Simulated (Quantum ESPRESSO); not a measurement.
# Run report: HfTe2, relaxation of cell and atoms (part 1 of 2)

- system: HfTe2 (P-3m1, 3 atoms in the cell)
- method: Kohn-Sham DFT of a periodic cell, rev-vdW-DF2, PseudoDojo 0.4.1 SR PBE standard, no spin polarisation (Quantum ESPRESSO 7.5)

The structure derives from a Materials Project entry.

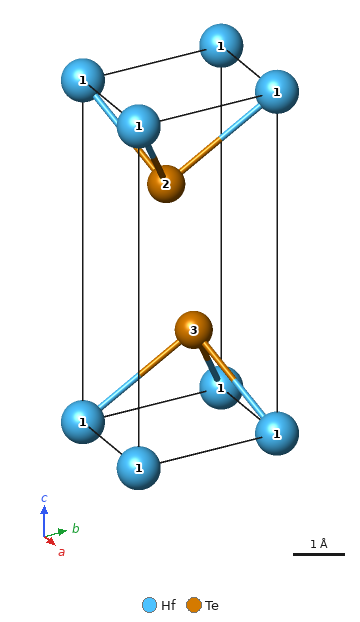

**Figure 1.** The structure (ball-and-stick view of the cell of the calculation, seen slightly off an axis; atoms are numbered from 1 in the order of the input). Near neighbours in the crystal (not all of them lie inside the picture): Hf has 6 Te at 2.89 Å; Te has 3 Hf at 2.89 Å.

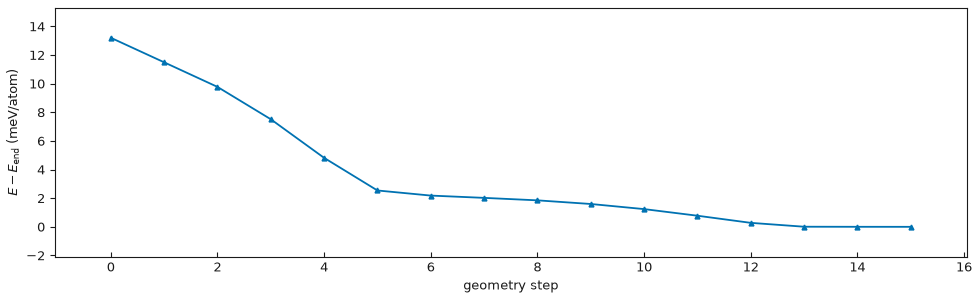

**Figure 2.** Progress of the relaxation, step by step (steps are counted from 0).

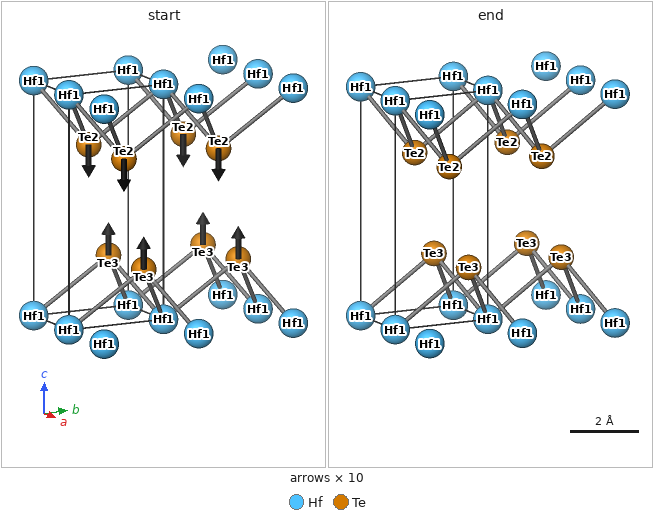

**Figure 3.** Before (left) and after (right) the relaxation, at one scale (ball-and-stick view of the cell of the calculation, repeated 2 × 2 × 1, seen slightly off an axis). The black arrows give the displacements (without the part carried along by the change of the cell), magnified 10 times. The largest moves relative to the cell, 0.099 Å, are those of Te2 and Te3. Hf stays in place. The drawn cell changes as follows: a = b 3.992 → 3.913 Å (−2.0 %), c 7.032 → 6.847 Å (−2.6 %); the volume changes by −6.5 %. Among the angles that change: Te2–Hf1–Te3 92.5° → 94.6°, Te2–Hf1–Te2 87.5° → 85.4°, Hf1–Te3–Hf1 87.5° → 85.4°. The space group stays P-3m1 (No. 164). The energy falls by 13.2 meV per atom in 15 geometry steps. Largest force component: 0.25 eV/Å at the start, 0.001 eV/Å at the end. (Atoms are counted from 1 in the order of the input.)

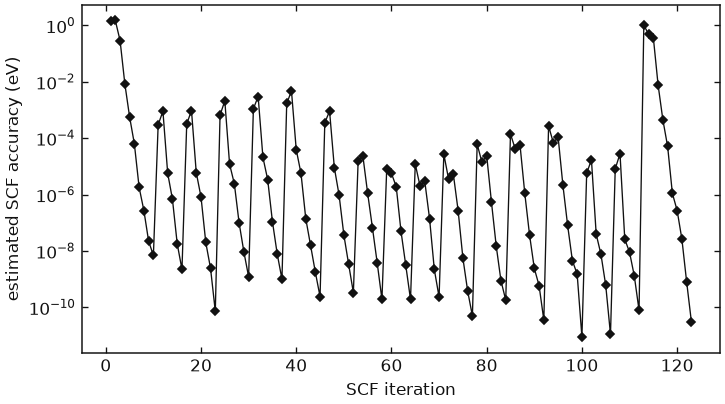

**Figure 4.** Convergence of the self-consistent field: estimated SCF accuracy against the iteration. The field takes 123 iterations in all.

These pictures come from the run below.

## The input
```
&CONTROL
  calculation = 'vc-relax'
  prefix = 'pwscf'
  outdir = './tmp'
  pseudo_dir = './pseudo'
  tprnfor = .true.
  tstress = .true.
  disk_io = 'low'
  nstep = 40
  forc_conv_thr = 0.0004
  etot_conv_thr = 1d-05
/
&SYSTEM
  ibrav = 0
  nat = 3
  ntyp = 2
  ecutwfc = 80
  nbnd = 31
  input_dft = 'vdw-df2-b86r'
  occupations = 'smearing'
  smearing = 'fd'
  degauss = 0.00367493
/
&ELECTRONS
  conv_thr = 6d-10
  electron_maxstep = 120
  mixing_beta = 0.5
/
&IONS
  ion_dynamics = 'bfgs'
/
&CELL
  cell_dynamics = 'bfgs'
  press = 0
  press_conv_thr = 0.3
/
ATOMIC_SPECIES
Hf   178.4900 Hf.upf
Te   127.6000 Te.upf
CELL_PARAMETERS bohr
   7.5445428678    0.0000000000    0.0000000000
  -3.7722714340    6.5337657835    0.0000000000
   0.0000000000    0.0000000000   13.2892395309
ATOMIC_POSITIONS bohr
Hf     0.0000000000    0.0000000000    0.0000000000
Te     3.7722714342    2.1779219276   10.0028019569
Te    -0.0000000004    4.3558438559    3.2864375740
K_POINTS automatic
4 4 2 0 0 0
```

Launch command:
```bash
OMP_NUM_THREADS=1 pw.x -in pw.in > pw.out
```

## Output
```
This program is part of the open-source Quantum ESPRESSO suite
     for quantum simulation of materials; please cite
         "P. Giannozzi et al., J. Phys.:Condens. Matter 21 395502 (2009);
         "P. Giannozzi et al., J. Phys.:Condens. Matter 29 465901 (2017);
         "P. Giannozzi et al., J. Chem. Phys. 152 154105 (2020);
          URL
     in publications or presentations arising from this work. More details at

     IMPORTANT: XC functional enforced from input :
     Exchange-correlation= VDW-DF2-B86R
                           (   1   4  26   0   2   0   0)
     Any further DFT definition will be discarded
     Please, verify this is what you really want

     Message from routine setup:
     using ibrav=0 with symmetry is DISCOURAGED, use correct ibrav instead

     G-vector sticks info
     --------------------
     sticks:   dense  smooth     PW     G-vecs:    dense   smooth      PW
     Sum        1261    1261    361                63375    63375    9437

     Using Slab Decomposition

     bravais-lattice index     =            0
     lattice parameter (alat)  =       7.5445  a.u.
     unit-cell volume          =     655.0834 (a.u.)^3
     number of atoms/cell      =            3
     number of atomic types    =            2
     number of electrons       =        44.00
     number of Kohn-Sham states=           31
     kinetic-energy cutoff     =      80.0000  Ry
     charge density cutoff     =     320.0000  Ry
     scf convergence threshold =      6.0E-10
     mixing beta               =       0.5000
     number of iterations used =            8  plain     mixing
     energy convergence thresh.=      1.0E-05
     force convergence thresh. =      4.0E-04
     press convergence thresh. =      3.0E-01
     Exchange-correlation= VDW-DF2-B86R
                           (   1   4  26   0   2   0   0)
     nstep                     =           40

     celldm(1)=   7.544543  celldm(2)=   0.000000  celldm(3)=   0.000000
     celldm(4)=   0.000000  celldm(5)=   0.000000  celldm(6)=   0.000000

     crystal axes: (cart. coord. in units of alat)
               a(1) = (   1.000000   0.000000   0.000000 )
               a(2) = (  -0.500000   0.866025   0.000000 )
               a(3) = (   0.000000   0.000000   1.761437 )

     reciprocal axes: (cart. coord. in units 2 pi/alat)
               b(1) = (  1.000000  0.577350 -0.000000 )
               b(2) = (  0.000000  1.154701  0.000000 )
               b(3) = (  0.000000 -0.000000  0.567718 )

     PseudoPot. # 1 for Hf read from file:
     Hf.upf
     Pseudo is Norm-conserving + core correction, Zval = 12.0
     Generated using ONCVPSP code by D. R. Hamann
     Using radial grid of 1656 points,  8 beta functions with:
                l(1) =   0
                l(2) =   0
                l(3) =   1
                l(4) =   1
                l(5) =   2
                l(6) =   2
                l(7) =   3
                l(8) =   3

     PseudoPot. # 2 for Te read from file:
     Te.upf
     Pseudo is Norm-conserving + core correction, Zval = 16.0
     Generated using ONCVPSP code by D. R. Hamann
     Using radial grid of 1294 points,  6 beta functions with:
                l(1) =   0
                l(2) =   0
                l(3) =   1
                l(4) =   1
                l(5) =   2
                l(6) =   2

     atomic species   valence    mass     pseudopotential
     Hf               12.00   178.49000     Hf( 1.00)
     Te               16.00   127.60000     Te( 1.00)

     12 Sym. Ops., with inversion, found

   Cartesian axes

     site n.     atom                  positions (alat units)
         1        Hf     tau(   1) = (   0.0000000   0.0000000   0.0000000  )
         2        Te     tau(   2) = (   0.5000000   0.2886751   1.3258327  )
         3        Te     tau(   3) = (  -0.0000000   0.5773503   0.4356046  )

     number of k points=     8  Fermi-Dirac smearing, width (Ry)=  0.0037
                       cart. coord. in units 2pi/alat
        k(    1) = (   0.0000000   0.0000000   0.0000000), wk =   0.0625000
        k(    2) = (   0.0000000   0.0000000  -0.2838591), wk =   0.0625000
        k(    3) = (   0.0000000   0.2886751   0.0000000), wk =   0.3750000
        k(    4) = (   0.0000000   0.2886751  -0.2838591), wk =   0.3750000
        k(    5) = (   0.0000000  -0.5773503   0.0000000), wk =   0.1875000
        k(    6) = (   0.0000000  -0.5773503  -0.2838591), wk =   0.1875000
        k(    7) = (   0.2500000   0.4330127   0.0000000), wk =   0.3750000
        k(    8) = (   0.2500000   0.4330127  -0.2838591), wk =   0.3750000

     Dense  grid:    63375 G-vectors     FFT dimensions: (  45,  45,  75)

     Initial potential from superposition of free atoms

     starting charge      43.9977, renormalised to      44.0000

     %%%%%%%%%%%%%%%%%%%%%%%%%%%%%%%%%%%%%%%%%%%%%%%%%%%%%%%%%%%%%%%%%%%%%%%%
     %                                                                      %
     % You are using vdW-DF, which was implemented by the Thonhauser group. %
     % Please cite the following two papers that made this development      %
     % possible and the two reviews that describe the various versions:     %
     %                                                                      %
     %   T. Thonhauser et al., PRL 115, 136402 (2015).                      %
     %   T. Thonhauser et al., PRB 76, 125112 (2007).                       %
     %   K. Berland et al., Rep. Prog. Phys. 78, 066501 (2015).             %
     %   D.C. Langreth et al., J. Phys.: Condens. Matter 21, 084203 (2009). %
     %                                                                      %
     % If you are calculating stress with vdW-DF, please also cite:         %
     %                                                                      %
     %   R. Sabatini et al., J. Phys.: Condens. Matter 24, 424209 (2012).   %
     %                                                                      %
     %%%%%%%%%%%%%%%%%%%%%%%%%%%%%%%%%%%%%%%%%%%%%%%%%%%%%%%%%%%%%%%%%%%%%%%%

     %%%%%%%%%%%%%%%%%%%%%%%%%%%%%%%%%%%%%%%%%%%%%%%%%%%%%%%%%%%%%%%%%%%%%%%%
     %                                                                      %
     %  vdW-DF NEWS:                                                        %
     %                                                                      %
     %  * vdW-DF3 is now available. DOI: 10.1021/acs.jctc.0c00471           %
     %    use with input_dft = 'vdW-DF3-opt1' or 'vdW-DF3-opt2'             %
     %                                                                      %
     %  * Unscreened and range-separated hybrid vdW-DF-cx functionals       %
     %    DOI: 10.1063/1.4986522 and 10.1088/1361-648X/ac2ad2               %
     %    use with input_dft = 'vdW-DF-cx0'    and 'vdW-DF-ahcx'            %
     %  * Unscreened and range-separated hybrid vdW-DF2-b86r functionals    %
     %    DOI: 10.1063/1.4986522 and DOI: 10.1103/PhysRevX.12.041003        %
     %    use with input_dft = 'vdW-DF2-br0' and 'vdW-DF2-ahbr'             %
     %                                                                      %
     %%%%%%%%%%%%%%%%%%%%%%%%%%%%%%%%%%%%%%%%%%%%%%%%%%%%%%%%%%%%%%%%%%%%%%%%

     Starting wfcs are   28 randomized atomic wfcs +    3 random wfcs

     Self-consistent Calculation

     iteration #  1     ecut=    80.00 Ry     beta= 0.50
     Davidson diagonalization with overlap
     ethr =  1.00E-02,  avg # of iterations =  5.8

     Threshold (ethr) on eigenvalues was too large:
     Diagonalizing with lowered threshold

     Davidson diagonalization with overlap
     ethr =  2.33E-04,  avg # of iterations =  2.1

     total energy              =    -532.29402430 Ry
     estimated scf accuracy    <       0.10223758 Ry

     iteration #  2     ecut=    80.00 Ry     beta= 0.50
     Davidson diagonalization with overlap
     ethr =  2.32E-04,  avg # of iterations =  2.0

     total energy              =    -532.29574054 Ry
     estimated scf accuracy    <       0.10948979 Ry

     iteration #  3     ecut=    80.00 Ry     beta= 0.50
     Davidson diagonalization with overlap
     ethr =  2.32E-04,  avg # of iterations =  2.0

     total energy              =    -532.31810420 Ry
     estimated scf accuracy    <       0.02125030 Ry

     iteration #  4     ecut=    80.00 Ry     beta= 0.50
     Davidson diagonalization with overlap
     ethr =  4.83E-05,  avg # of iterations =  1.8

     total energy              =    -532.32084113 Ry
     estimated scf accuracy    <       0.00062449 Ry

     iteration #  5     ecut=    80.00 Ry     beta= 0.50
     Davidson diagonalization with overlap
     ethr =  1.42E-06,  avg # of iterations =  7.6

     total energy              =    -532.32091792 Ry
     estimated scf accuracy    <       0.00004166 Ry

     iteration #  6     ecut=    80.00 Ry     beta= 0.50
     Davidson diagonalization with overlap
     ethr =  9.47E-08,  avg # of iterations =  2.1

     total energy              =    -532.32092639 Ry
     estimated scf accuracy    <       0.00000463 Ry

     iteration #  7     ecut=    80.00 Ry     beta= 0.50
     Davidson diagonalization with overlap
     ethr =  1.05E-08,  avg # of iterations =  2.0

     total energy              =    -532.32092704 Ry
     estimated scf accuracy    <       0.00000013 Ry

     iteration #  8     ecut=    80.00 Ry     beta= 0.50
     Davidson diagonalization with overlap
     ethr =  2.86E-10,  avg # of iterations =  2.8

     total energy              =    -532.32092708 Ry
     estimated scf accuracy    <       0.00000002 Ry

     iteration #  9     ecut=    80.00 Ry     beta= 0.50
     Davidson diagonalization with overlap
     ethr =  4.48E-11,  avg # of iterations =  2.0

     total energy              =    -532.32092709 Ry
     estimated scf accuracy    <          1.6E-09 Ry

     iteration # 10     ecut=    80.00 Ry     beta= 0.50
     Davidson diagonalization with overlap
     ethr =  3.52E-12,  avg # of iterations =  2.4

     End of self-consistent calculation

          k = 0.0000 0.0000 0.0000 (  7933 PWs)   bands (ev):
```

The rev-vdW-DF2 cell relaxation behind this (3 atoms in its input) needed 7.4 min of wall time on one thread of Intel Xeon Platinum 8488C (Sapphire Rapids). The host was shared with other jobs.
